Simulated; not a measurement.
# Calculations on TiSb2

## 1. Relaxation

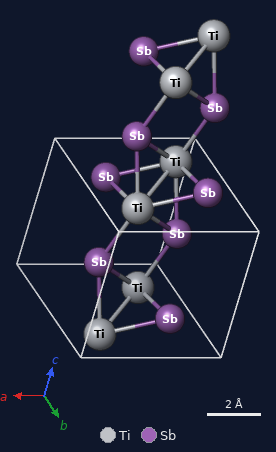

This is the input geometry for a relaxation of a crystal of TiSb2 (set up in I4/mcm). Style: ball-and-stick. Shown: the cell of the calculation, repeated 1 × 1 × 2 with one cell outlined, from a free direction.

Case: relaxed at 12 GPa.

Level of theory: DFT r2SCAN, scalar-relativistic, plane waves, PAW.

Input file:
```yaml
crystal:
  lattice:
    - [-3.2373726377, 3.2373726377, 2.7909925814]
    - [3.2373726377, -3.2373726377, 2.7909925814]
    - [3.2373726377, 3.2373726377, -2.7909925814]
  atoms:
    - { symbol: Ti, position: [0.25, 0.25, 0.0] }
    - { symbol: Ti, position: [0.75, 0.75, 0.0] }
    - { symbol: Sb, position: [0.6520681505, 0.1520681505, 0.804136301] }
    - { symbol: Sb, position: [0.1520681505, 0.3479318495, 0.5] }
    - { symbol: Sb, position: [0.3479318495, 0.8479318495, 0.195863699] }
    - { symbol: Sb, position: [0.8479318495, 0.6520681505, 0.5] }
basis:
  ecutwfc: 500
kpoints:
  mp_grid: { grid: [8, 8, 8] }
hamiltonian:
  xc: r2scan
scf:
  occupations: { method: gaussian, width: 0.1 }
output:
  forces: true
  stress: true
  eigenvalues: true
relax:
  adjacent_minimum: "off"
  f_tol: 0.008
  max_steps: 50
  cell: { stress_tol: 0.08, p_target: 12.0 }
```

Command:
```bash
dft run input.yaml --threads 1 --pin off --max-ram 2560MiB --backend cpu --events-out ev --progress --plain --runs-dir out
```

What does the optimiser find from here?

Answer. The largest moves relative to the cell, 0.004 Å, are those of Sb3, Sb4, Sb5 and Sb6. Sb3 goes along [1 1 2]. Ti stays in place. Cell: a = b = c 5.362 → 5.372 Å (+0.2 %), α 105.7° → 105.5°, β 105.7° → 105.5°, γ 117.3° → 117.7°. Volume +0.4 %. Among the contacts that change: Sb3–Sb5 2.785 → 2.805 Å, Ti1–Ti2 2.791 → 2.779 Å, Ti1–Sb3 2.827 → 2.831 Å. The space group stays I4/mcm (No. 140). After 2 accepted moves (4 points after the start) the energy has fallen by 6.2 meV per atom. With the target pressure of 12 GPa, the enthalpy E + pV changes by −0.7 meV per atom. Largest force component: 0.065 eV/Å at the start, 0.0016 eV/Å at the end. Pressure: 12.67 GPa at the start and 11.98 GPa at the end. The line search rejected the trial step at point 1 of the run, counted from 0. The SCF was repeated once at an unchanged geometry on a basis and grid sized afresh for the cell, which shifted the energy by less than 0.05 meV per atom at most.

## 2. Relaxation

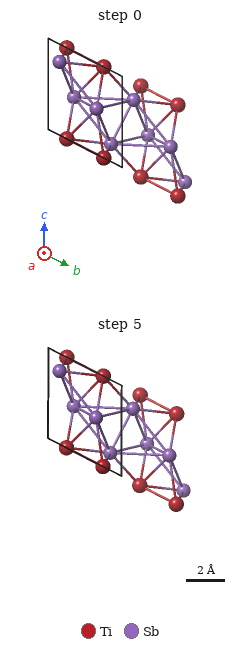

The structure of a crystal of TiSb$_{2}$ (set up in I4/mcm) before (top) and after (bottom) a relaxation, at one scale.

A ball-and-stick model of the cell of the calculation, repeated 1 × 2 × 1 with one cell outlined, seen along the a axis.

Case: relaxed at 50 GPa.

Theory: DFT r2SCAN, scalar-relativistic, plane waves, PAW. (plane-wave cutoff 500 eV; k-point mesh 10 × 10 × 10; occupations gaussian; smearing width 0.1 eV; target pressure 50 GPa; no spin polarisation; cell and atoms relaxed; force threshold 0.008 eV/Å; at most 50 steps)

Summarise the run.

The largest moves relative to the cell, 0.006 Å, are those of Sb atoms. Ti stays in place. The volume changes by −2.5 %, with a = b = c 5.100 → 5.061 Å (−0.8 %), α 105.3° → 105.1°, β 105.3° → 105.1°, γ 118.1° → 118.6°. Among the contacts that change: Sb–Sb 3.124 → 3.079 Å, Ti–Ti 2.623 → 2.583 Å, Sb–Sb 3.235 → 3.202 Å, Sb–Ti 2.687 → 2.666 Å. The space group stays I4/mcm (No. 140). Over 3 accepted moves (5 points after the start) the energy rises by 0.728 eV per cell of the calculation. With the target pressure of 50 GPa, the enthalpy E + pV changes by −60.2 meV per cell of the calculation. Largest force component: 0.1 eV/Å at the start, under 0.0001 eV/Å at the end. Pressure: 43.24 GPa at the start and 50.01 GPa at the end. The line search rejected the trial step at point 1 of the run, counted from 0. The SCF was repeated once at an unchanged geometry on a basis and grid sized afresh for the cell, which shifted the energy by 0.6 meV per cell of the calculation at most. Cost: 3.2 min on 1 thread of Intel(R) Xeon(R) 6975P-C (Granite Rapids) (shared host), peak memory 1.1 GiB.

## 3. A change

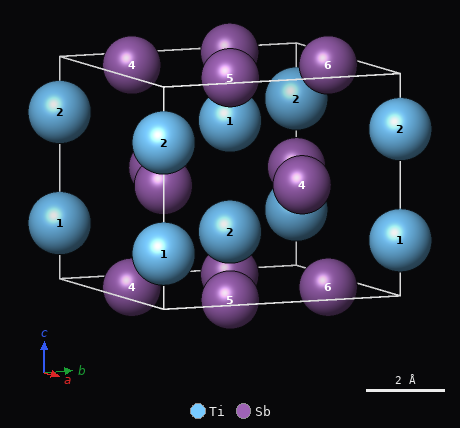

The starting point is a crystal of TiSb2 (set up in I4/mcm). A spheres-only model of the conventional cell (2 times the calculation's cell), seen slightly off an axis. Lengths and directions refer to the drawn axes.

All numbers below come from an electronic-structure code, DFT r2SCAN, scalar-relativistic, plane waves, PAW. (plane-wave cutoff 500 eV; occupations gaussian; smearing width 0.1 eV; no spin polarisation) The k-mesh is chosen for each cell (8×8×8, 10×10×10).

The variant: The crystal is put under a hydrostatic pressure of 50 GPa. Cell and atoms are relaxed at that pressure.

Predict the response.

Cell: a = b 6.696 → 6.155 Å (−8.1 %), c 5.805 → 5.166 Å (−11.0 %). Volume −24.8 %. The largest moves relative to the cell, 0.017 Å, are those of Sb atoms. Ti stays in place. Some distances before and after: Sb–Sb 3.447 → 3.079 Å, Sb–Sb 3.543 → 3.202 Å, Ti–Ti 2.902 → 2.583 Å, Sb–Sb 3.597 → 3.298 Å. The space group stays I4/mcm (No. 140). It costs 648 meV per atom. (The two runs use different k-meshes.) The pressure goes from 0.0 to 50.0 GPa.

Drawn alike, the variant:

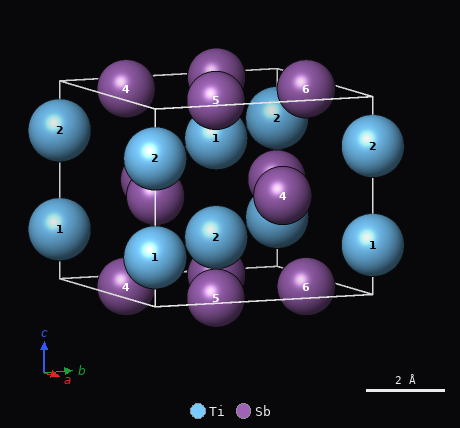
